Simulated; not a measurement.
# Run report: Si$_{7}$O$_{16}$ (charge +1), geometry relaxation (part 2 of 2)

Continued. System: Si$_{7}$O$_{16}$ (defect cell, 23 atoms in the cell, total charge +1). Method: DFT PBE, scalar-relativistic, plane waves, PAW, spin-polarised; cutoff 420 eV, 2×2×2 k-mesh, Gaussian smearing of 0.01 eV, collinear spins. The structure derives from a Materials Project entry. It belongs to a series of runs on one base structure; here: Si vacancy (site a), charge +1, atoms relaxed at the host's cell, started again with a moment of 1 μB.

Geometry of the input (Å; fractional positions):
```
-5.0833  -5.0833  0.0000
-5.0833  5.0833  0.0000
5.0833  0.0000  -7.0989
Si 0.0250  0.7533  0.5030
Si 0.6057  0.8672  0.2587
Si 0.1353  0.3324  0.2584
Si 0.8538  0.6324  0.7352
Si 0.3848  0.1617  0.7485
Si 0.2141  0.4974  1.0016
Si 0.7217  0.9925  0.9980
O  0.4873  0.2685  0.6516
O  -0.0111  0.7457  0.6738
O  0.9548  0.1275  0.1584
O  0.3905  0.7053  0.1685
O  0.3627  0.2781  0.3864
O  0.8110  0.7826  0.3542
O  -0.0009  0.5553  0.8859
O  0.5832  0.1331  0.9077
O  0.2886  0.3512  0.8470
O  0.7243  0.7872  0.8247
O  0.6977  0.4400  0.5136
O  0.2135  0.9492  0.5940
O  0.6092  0.9216  0.0984
O  0.1672  0.3636  0.0971
O  0.6287  0.0855  0.4509
O  0.0866  0.5382  0.3941
```

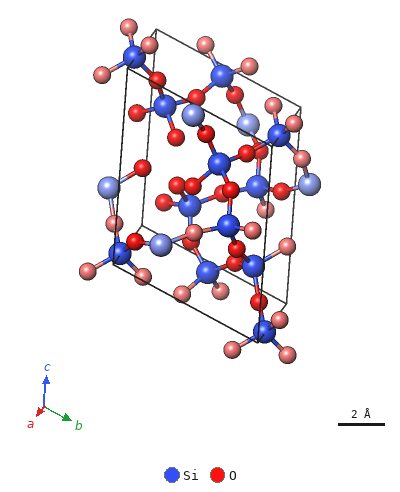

The geometry at step 2 of the log (ball-and-stick view of the cell of the calculation, seen slightly off an axis; neighbours outside the cell are drawn fainter).

## Output, continued
```
--- Band table (eV; the first three rows and the last of 16) ---
  k-point 0 ↑: bands = ["-19.1061", "-18.4050", "-18.3179", "-18.2666", "-18.2342", "-18.2135", "-17.9638", "-17.3279", "-17.2712", "-17.2328", "-17.1890", "-17.1431", "-17.1226", "-17.1075", "-17.0688", "-16.8111", "-9.1367", "-7.5338", "-7.3022", "-7.0714", "-7.0162", "-7.0031", "-5.6091", "-5.4249", "-5.3822", "-5.1819", "-5.1024", "-4.9951", "-4.7552", "-3.6797", "-3.3885", "-3.0275", "-2.9136", "-2.7968", "-2.7358", "-2.6774", "-2.5980", "-2.5269", "-2.4522", "-2.2746", "-2.1465", "-2.0670", "-2.0308", "-1.9361", "-1.9034", "-1.8183", "-1.5115", "-1.4541", "-1.3845", "-1.3683", "-1.2811", "-1.2468", "-1.2307", "-1.0943", "-0.9231", "-0.8215", "-0.7227", "-0.6468", "-0.5314", "-0.4607", "-0.4120", "-0.1046", "-0.0496", "0.0438", "5.8747", "8.8330", "8.8654", "8.9222", "8.9859", "9.1578", "9.3137", "9.3549", "9.4563", "9.5314", "9.5643", "9.6233", "9.6931", "10.1035", "10.3279", "10.5807", "10.6338", "10.9488", "11.0114", "11.1438", "11.2783"]
  k-point 1 ↑: bands = ["-18.8935", "-18.8676", "-18.3428", "-18.2706", "-18.2313", "-18.0650", "-17.5752", "-17.5164", "-17.2684", "-17.2434", "-17.1921", "-17.1550", "-17.1202", "-17.1136", "-17.0710", "-16.8632", "-8.6801", "-8.4359", "-7.3194", "-7.0617", "-7.0191", "-6.3491", "-5.8943", "-5.3187", "-5.2953", "-5.2252", "-5.1954", "-4.9521", "-4.7350", "-3.7665", "-3.4731", "-2.9561", "-2.8856", "-2.6351", "-2.6005", "-2.5772", "-2.5447", "-2.4591", "-2.2987", "-2.2676", "-2.1981", "-2.1509", "-2.0660", "-2.0174", "-1.8984", "-1.8832", "-1.7358", "-1.6315", "-1.5675", "-1.5122", "-1.4059", "-1.1996", "-1.1392", "-1.0762", "-0.8540", "-0.7515", "-0.6131", "-0.4467", "-0.4163", "-0.3508", "-0.3138", "-0.2855", "-0.1687", "-0.1152", "6.9073", "7.0995", "8.5812", "8.5980", "8.8442", "8.9395", "9.2429", "9.4991", "9.5322", "9.7630", "9.9930", "10.1134", "10.2352", "10.5260", "10.6509", "10.8254", "10.8980", "10.9693", "11.0774", "11.2039", "11.4042"]
  k-point 2 ↑: bands = ["-18.8886", "-18.7959", "-18.5063", "-18.4309", "-18.0490", "-17.9165", "-17.6081", "-17.5007", "-17.3163", "-17.2487", "-17.2137", "-17.1579", "-17.1413", "-17.1161", "-17.0922", "-16.8081", "-8.6409", "-8.2891", "-7.8618", "-7.0984", "-6.5631", "-6.2087", "-5.8579", "-5.4844", "-5.3254", "-5.2066", "-5.1592", "-5.0800", "-4.6976", "-3.7713", "-3.4755", "-3.1686", "-2.9109", "-2.8432", "-2.6620", "-2.5427", "-2.4852", "-2.4545", "-2.3720", "-2.3571", "-2.1091", "-2.0777", "-1.9966", "-1.9263", "-1.8044", "-1.7194", "-1.6361", "-1.5616", "-1.4243", "-1.3929", "-1.3409", "-1.2695", "-1.1396", "-1.0598", "-0.9062", "-0.8051", "-0.6445", "-0.6298", "-0.4801", "-0.4072", "-0.3382", "-0.3010", "-0.1710", "-0.0975", "6.9906", "7.3727", "8.2987", "8.7248", "8.9823", "9.2480", "9.3105", "9.4206", "9.5734", "9.6210", "9.6874", "9.8226", "9.8470", "9.9378", "10.4087", "10.6680", "10.8491", "10.8793", "10.9204", "11.1190", "11.2924"]
  k-point 7 ↓: bands = ["-18.6316", "-18.6181", "-18.5863", "-18.1013", "-17.6320", "-17.6126", "-17.6106", "-17.1866", "-17.1777", "-17.1495", "-17.0661", "-17.0578", "-16.3080", "-15.6230", "-15.5399", "-15.2658", "-8.3175", "-8.2436", "-8.1794", "-7.0674", "-6.0248", "-5.9982", "-5.9432", "-5.3422", "-5.3127", "-5.1799", "-5.1690", "-5.1361", "-3.7413", "-3.1246", "-2.8893", "-2.7582", "-2.5526", "-2.5117", "-2.4177", "-2.2170", "-2.1854", "-2.0509", "-1.9861", "-1.8700", "-1.7608", "-1.6714", "-1.6405", "-1.4500", "-1.3785", "-1.3723", "-1.2882", "-1.1992", "-1.0935", "-1.0237", "-0.8918", "-0.7557", "-0.5538", "-0.4961", "-0.3894", "-0.2844", "-0.0557", "-0.0360", "0.0807", "0.8731", "0.9815", "1.1816", "1.4519", "1.5550", "7.6744", "7.7531", "7.9519", "8.3487", "9.0799", "9.1841", "9.3586", "9.4953", "9.5221", "9.6434", "9.8323", "9.9296", "10.1929", "10.2837", "10.3400", "10.4501", "10.5791", "10.7091", "10.9468", "11.2991", "11.7120"]
--- Relaxed structure (2 steps of the walk, 2 accepted, 0 SCFs on fresh bases) ---
  F+E_penalty+E_count = -13541.85876173 eV   max|allowed force component| = 1.284e-2 eV/Å
  atoms:
    - { symbol: Si, position: [0.02495109819999991, 0.7533279628, 0.5029705975] }
    - { symbol: Si, position: [0.6056843041000001, 0.8672190699000001, 0.2586796303000001] }
    - { symbol: Si, position: [0.13531458600000001, 0.332425981, 0.2583914779] }
    - { symbol: Si, position: [0.8538047457, 0.6324216598000001, 0.7351910773000001] }
    - { symbol: Si, position: [0.384795005, 0.16172672530000004, 0.7484531217] }
    - { symbol: Si, position: [0.2140869848999999, 0.49738675239999997, 1.001590182] }
    - { symbol: Si, position: [0.7217461769, 0.9924978305999999, 0.9979942996000001] }
    - { symbol: O, position: [0.4872948812, 0.26847812680000005, 0.6516087010000001] }
    - { symbol: O, position: [-0.011105773099999938, 0.7456870474000001, 0.6737925146000001] }
    - { symbol: O, position: [0.9548246612000001, 0.1274816458000001, 0.15836470300000002] }
    - { symbol: O, position: [0.3904623694, 0.7052956547000001, 0.1685408924] }
    - { symbol: O, position: [0.3626805416, 0.2780896744, 0.3864188081] }
    - { symbol: O, position: [0.8110245121999999, 0.7826293391999999, 0.354169528] }
    - { symbol: O, position: [-0.0008814308999999798, 0.5553195532, 0.8858791549000001] }
    - { symbol: O, position: [0.5831808774, 0.13306887869999995, 0.90767921] }
    - { symbol: O, position: [0.28864453770000004, 0.35121543860000004, 0.8469502099000001] }
    - { symbol: O, position: [0.7242685613000002, 0.7871656526000002, 0.8247439096000001] }
    - { symbol: O, position: [0.6976753217000001, 0.43997539920000006, 0.5135502462000001] }
    - { symbol: O, position: [0.21348356610000002, 0.9491551980999999, 0.594008736] }
    - { symbol: O, position: [0.6091738989000001, 0.9215744202000001, 0.09842333460000001] }
    - { symbol: O, position: [0.16718257449999996, 0.3635924801, 0.09714349890000001] }
    - { symbol: O, position: [0.6286555994, 0.08550585360000004, 0.4509009326000001] }
    - { symbol: O, position: [0.08660447799999996, 0.5382317095, 0.3940946251] }
--- Löwdin populations: 23 sites ---
  site symbol       q [e]    m [muB]
     0     Si      2.1573    -0.0060
     1     Si      2.1760    -0.0218
     2     Si      2.1793    -0.0085
     3     Si      2.1792    -0.0252
     4     Si      2.1742    -0.0201
     5     Si      2.1555    -0.0015
     6     Si      2.1591    -0.0012
     7      O      6.2817     1.1310
     8      O      6.7346     0.1295
     9      O      6.7654     0.0343
    10      O      6.7664     0.0231
    11      O      6.3055     1.0881
    12      O      6.7416     0.1080
    13      O      6.7632     0.0283
    14      O      6.7618     0.0493
    15      O      6.7559     0.0738
    16      O      6.7664     0.0204
    17      O      6.2883     1.1216
    18      O      6.7674     0.0203
    19      O      6.7651     0.0344
    20      O      6.7625     0.0525
    21      O      6.2877     1.1271
    22      O      6.7664     0.0347
  spilling = 0.012515 (of n_electrons = 123.000000)
```

## File populations.tsv
```
# site	symbol	l	j	q_up	q_dn
# orbitals = lowdin
# n_electrons = 123.000000
# spilling = 0.012515
0	Si	0_3S	-	0.339951	0.341695
0	Si	1_3P	-	0.735682	0.739983
1	Si	0_3S	-	0.344545	0.350180
1	Si	1_3P	-	0.732565	0.748724
2	Si	0_3S	-	0.347262	0.349021
2	Si	1_3P	-	0.738164	0.744858
3	Si	0_3S	-	0.345970	0.353737
3	Si	1_3P	-	0.731007	0.748452
4	Si	0_3S	-	0.343875	0.349790
4	Si	1_3P	-	0.733189	0.747348
5	Si	0_3S	-	0.340718	0.341348
5	Si	1_3P	-	0.736294	0.737127
6	Si	0_3S	-	0.342176	0.342626
6	Si	1_3P	-	0.736739	0.737510
7	O	0_2S	-	0.922747	0.902457
7	O	1_2P	-	2.783597	1.672900
8	O	0_2S	-	0.808444	0.806931
8	O	1_2P	-	2.623615	2.495603
9	O	0_2S	-	0.801071	0.798652
9	O	1_2P	-	2.598761	2.566919
10	O	0_2S	-	0.798582	0.798074
10	O	1_2P	-	2.596171	2.573612
11	O	0_2S	-	0.924402	0.888570
11	O	1_2P	-	2.772411	1.720106
12	O	0_2S	-	0.801031	0.799054
12	O	1_2P	-	2.623761	2.517777
13	O	0_2S	-	0.797316	0.797118
13	O	1_2P	-	2.598437	2.570372
14	O	0_2S	-	0.800550	0.798377
14	O	1_2P	-	2.605000	2.557895
15	O	0_2S	-	0.799909	0.796075
15	O	1_2P	-	2.614986	2.544971
16	O	0_2S	-	0.799137	0.798829
16	O	1_2P	-	2.594276	2.574151
17	O	0_2S	-	0.923954	0.908202
17	O	1_2P	-	2.781026	1.675166
18	O	0_2S	-	0.795107	0.795372
18	O	1_2P	-	2.598737	2.578199
19	O	0_2S	-	0.797720	0.797268
19	O	1_2P	-	2.602067	2.568085
20	O	0_2S	-	0.799085	0.796714
20	O	1_2P	-	2.608405	2.558261
21	O	0_2S	-	0.923720	0.901486
21	O	1_2P	-	2.783682	1.678859
22	O	0_2S	-	0.793471	0.792644
22	O	1_2P	-	2.607073	2.573168
```

## Trajectory as extended XYZ (Å, eV, eV/Å), 2 frames, from step=1 to step=2
```
23
Lattice="-5.0833 -5.0833 0.0000 -5.0833 5.0833 0.0000 5.0833 0.0000 -7.0989" Properties=species:S:1:pos:R:3:forces:R:3 step=1 energy=-13541.85876
Si   -1.3995    3.7025   -3.5705    0.0049   0.0085   0.0041
Si   -6.1722    1.3295   -1.8363   -0.0107  -0.0112   0.0100
Si   -1.0642    1.0020   -1.8343   -0.0004  -0.0030  -0.0073
Si   -3.8177   -1.1254   -5.2190    0.0050  -0.0007  -0.0042
Si    1.0265   -1.1339   -5.3132    0.0112  -0.0070  -0.0101
Si    1.4747    1.4401   -7.1102    0.0039  -0.0049   0.0128
Si   -3.6409    1.3763   -7.0847    0.0017   0.0102   0.0020
O    -0.5295   -1.1123   -4.6257   -0.0095   0.0040   0.0014
O    -0.3090    3.8470   -4.7832    0.0002  -0.0027  -0.0009
O    -4.6966   -4.2056   -1.1242   -0.0024  -0.0027   0.0014
O    -4.7133    1.6004   -1.1965   -0.0124  -0.0001  -0.0074
O    -1.2929   -0.4300   -2.7431    0.0039   0.0050  -0.0021
O    -6.3006   -0.1443   -2.5142    0.0026   0.0095   0.0030
O     1.6848    2.8273   -6.2888   -0.0003  -0.0001   0.0000
O     0.9731   -2.2880   -6.4435   -0.0014   0.0080   0.0076
O     1.0527    0.3181   -6.0124   -0.0045  -0.0045   0.0029
O    -3.4906    0.3197   -5.8548    0.0009  -0.0013   0.0060
O    -3.1725   -1.3100   -3.6456    0.0026  -0.0021   0.0008
O    -2.8905    3.7396   -4.2168   -0.0108   0.0056  -0.0086
O    -7.2809    1.5880   -0.6987    0.0101  -0.0014  -0.0113
O    -2.2043    0.9984   -0.6896    0.0079  -0.0020  -0.0038
O    -1.3382   -2.7610   -3.2009   -0.0040   0.0023  -0.0020
O    -1.1729    2.2957   -2.7976    0.0015  -0.0097   0.0065
23
Lattice="-5.0833 -5.0833 0.0000 -5.0833 5.0833 0.0000 5.0833 0.0000 -7.0989" Properties=species:S:1:pos:R:3:forces:R:3 step=2 energy=-13541.85876
Si   -1.3995    3.7025   -3.5705    0.0052   0.0082   0.0036
Si   -6.1722    1.3295   -1.8363   -0.0104  -0.0116   0.0100
Si   -1.0642    1.0020   -1.8343   -0.0009  -0.0031  -0.0086
Si   -3.8177   -1.1254   -5.2190    0.0036  -0.0009  -0.0047
Si    1.0265   -1.1339   -5.3132    0.0120  -0.0067  -0.0100
Si    1.4747    1.4401   -7.1102    0.0036  -0.0049   0.0128
Si   -3.6409    1.3763   -7.0847    0.0019   0.0100   0.0021
O    -0.5295   -1.1123   -4.6257   -0.0103   0.0037   0.0014
O    -0.3090    3.8470   -4.7832    0.0002  -0.0025  -0.0006
O    -4.6966   -4.2056   -1.1242   -0.0026  -0.0029   0.0011
O    -4.7133    1.6004   -1.1965   -0.0124  -0.0002  -0.0071
O    -1.2929   -0.4300   -2.7431    0.0043   0.0056  -0.0008
O    -6.3006   -0.1443   -2.5142    0.0029   0.0097   0.0030
O     1.6848    2.8273   -6.2888   -0.0002   0.0001   0.0001
O     0.9731   -2.2880   -6.4435   -0.0015   0.0079   0.0074
O     1.0527    0.3181   -6.0124   -0.0044  -0.0046   0.0029
O    -3.4906    0.3197   -5.8548    0.0009  -0.0012   0.0058
O    -3.1725   -1.3100   -3.6456    0.0032  -0.0021   0.0014
O    -2.8905    3.7396   -4.2168   -0.0108   0.0056  -0.0087
O    -7.2809    1.5880   -0.6987    0.0103  -0.0013  -0.0115
O    -2.2043    0.9984   -0.6896    0.0081  -0.0020  -0.0039
O    -1.3382   -2.7610   -3.2009   -0.0040   0.0026  -0.0024
O    -1.1729    2.2957   -2.7976    0.0015  -0.0095   0.0066
```

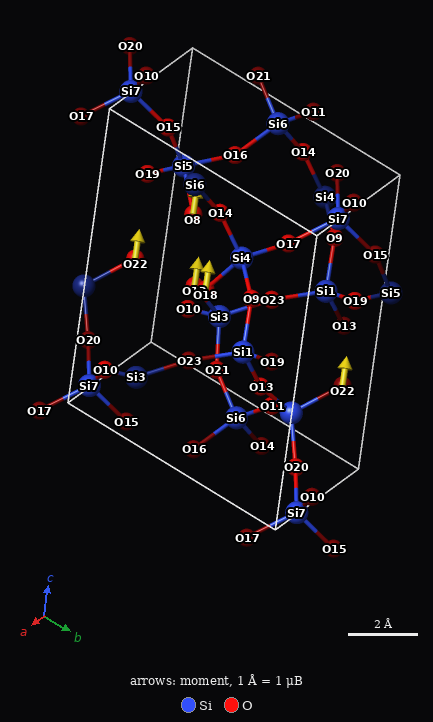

Magnetic moments of the sites as yellow arrows (ball-and-stick view of the cell of the calculation, seen slightly off an axis; neighbours outside the cell are drawn fainter; atoms are numbered from 1 in the order of the input); small moments hardly show. The run is collinear, so the axis drawn is arbitrary. Site moments: O8, O18, O22 (0.88 μB); O12 (0.87 μB); O9 (0.10 μB); O13 (0.08 μB); O16 (0.06 μB). They are counted near the atoms and needn't add up to the moment of the cell.

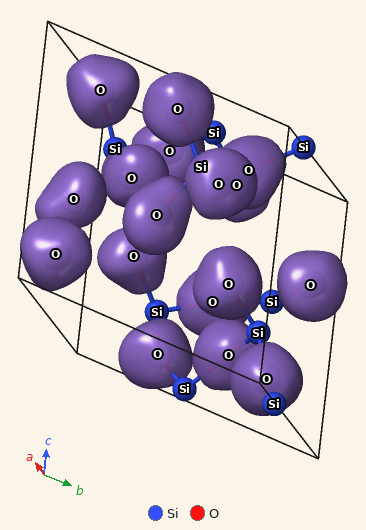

Isosurface of the ELF at 0.7 (purple), seen at an oblique angle. Core shells and regions of very low density are left out. Sticks mark near contacts. The outline is the calculation cell. Along the contacts the grid gives the following. Si–O (1.70 Å): the ELF peaks at about 0.90 between the atoms, which marks a polar covalent bond. The plotted fields are those of the smooth pseudo-waves, so they aren't physical inside the PAW spheres.

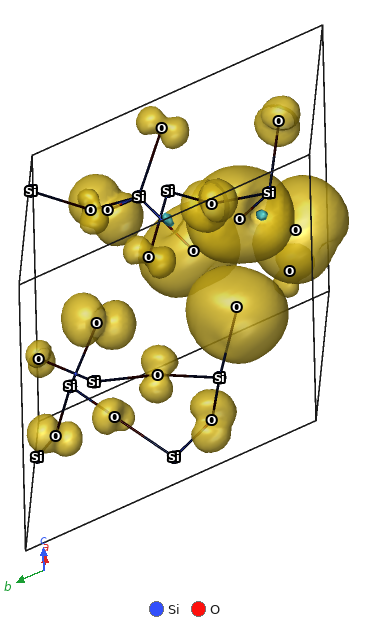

Isosurfaces of the spin density (up minus down) at +0.02 (yellow) and −0.02 e/Å³ (cyan), seen at an oblique angle. Sticks mark near contacts. The outline is the calculation cell. The cell of the calculation (23 atoms) carries 5.0 μB net.

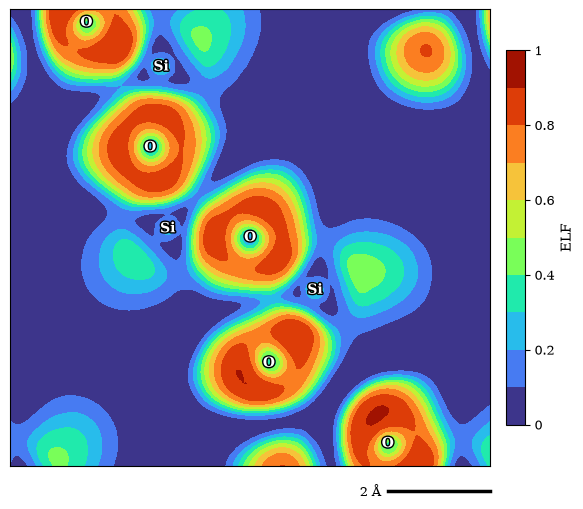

Electron localisation function on the (11̄0) plane of the calculation cell. Si–O (1.70 Å): the ELF peaks at about 0.90 between the atoms, which marks a polar covalent bond.

## Key numbers

| quantity | value |
| --- | --- |
| outcome | converged |
| electrons treated | 123 |
| free energy | −13541.8588 eV |
| Fermi energy | 0.429 eV |
| gap on the k-point mesh | 0.70 eV |
| net moment of the cell | 5.00 μB |
| integrated absolute moment | 5.15 μB |
| final volume | 366.87 Å³ |
| largest force (length of the vector) at the end | 0.019 eV/Å |
| hardware | 4 threads of Intel Xeon @ 2.50GHz (Skylake/Cascade Lake), 189 GiB of memory available, shared host |
| wall time | 40 s (CPU time 2.4 min) |
| peak memory | 1.2 GiB |

## Notes

The cell is charged and computed with a neutralising background, so its energy and pressure depend on the cell and aren't those of a real crystal.
